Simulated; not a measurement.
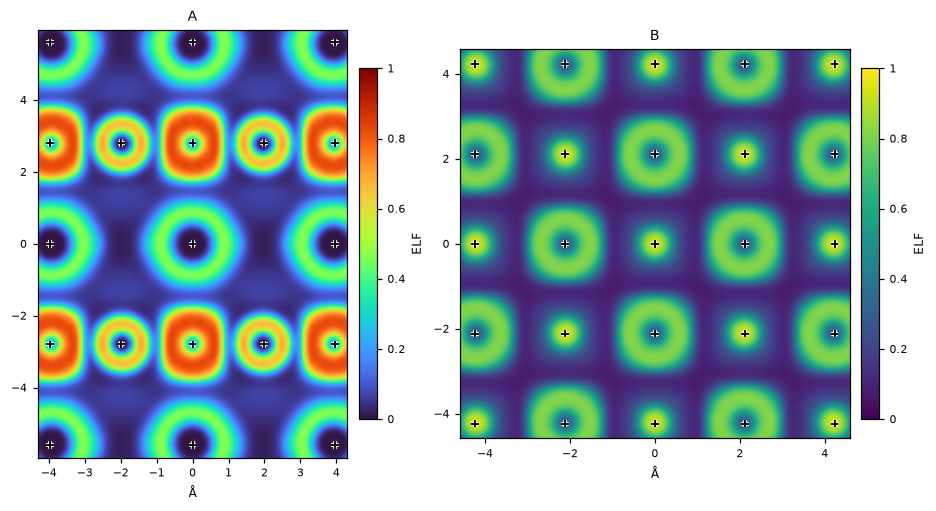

The ELF of 2 systems, each on a plane through atoms (crosses mark nuclei in the plane).

All numbers below come from DFT, PAW plane waves, PBE+U.

System 1: TiPbO3, the (011) plane of the calculation cell. Space group Pm-3m; computed without spin polarisation; Hubbard U of 1.39 eV on Ti d and 3.75 eV on O p only.

```cif
data_structure
_symmetry_space_group_name_H-M 'P 1'
_symmetry_Int_Tables_number 1
_cell_length_a 7.9180
_cell_length_b 3.9590
_cell_length_c 3.9590
_cell_angle_alpha 90.000
_cell_angle_beta 90.000
_cell_angle_gamma 90.000
_cell_volume 124.10
loop_
_atom_site_label
_atom_site_type_symbol
_atom_site_fract_x
_atom_site_fract_y
_atom_site_fract_z
_atom_site_occupancy
Pb1 Pb 0.00000 0.00000 0.00000 1
Pb2 Pb 0.50000 0.00000 0.00000 1
Ti1 Ti 0.25000 0.50000 0.50000 1
Ti2 Ti 0.75000 0.50000 0.50000 1
O1 O 0.00000 0.50000 0.50000 1
O2 O 0.50000 0.50000 0.50000 1
O3 O 0.25000 0.00000 0.50000 1
O4 O 0.75000 0.00000 0.50000 1
O5 O 0.25000 0.50000 0.00000 1
O6 O 0.75000 0.50000 0.00000 1
```

System 2: CuO, the (001) plane of the conventional cell. Space group Fm-3m; built by placing these elements on a known structure type; computed pressure about 3 GPa in this cell; Hubbard U of 3.01 eV on Cu d only; the program warned that a starting moment wasn't kept; spin-polarised, but the moments vanished.

```
Cu O
1.0
     4.23239    0.00000    0.00000
     0.00000    4.23239    0.00000
     0.00000    0.00000    4.23239
Cu O
4 4
Direct
  0.00000 0.00000 0.00000
  0.50000 0.50000 0.00000
  0.50000 0.00000 0.50000
  0.00000 0.50000 0.50000
  0.50000 0.00000 0.00000
  0.00000 0.50000 0.00000
  0.00000 0.00000 0.50000
  0.50000 0.50000 0.50000
```

Q: Which map belongs to which system?

A: Panel A is system 1, TiPbO3: the plane holds Pb, Ti and O. Ti–O (1.98 Å): the ELF peaks at about 0.85 in the valence shell of O, 0.6 Å from its nucleus, and is about 0.20 at the midpoint; no localised pair shows between them. Panel B is system 2, CuO: the plane holds Cu and O. Cu–O (2.12 Å): the ELF peaks at about 0.80 in the valence shell of O, 0.6 Å from its nucleus, and is about 0.15 at the midpoint (no shared electron pair shows on this line).

Timing: of two timed runs behind this (inputs of 2 to 10 atoms), the shorter took 38 s of wall time and the longer 93 s, on one thread (processor not recorded). The program was a development build.
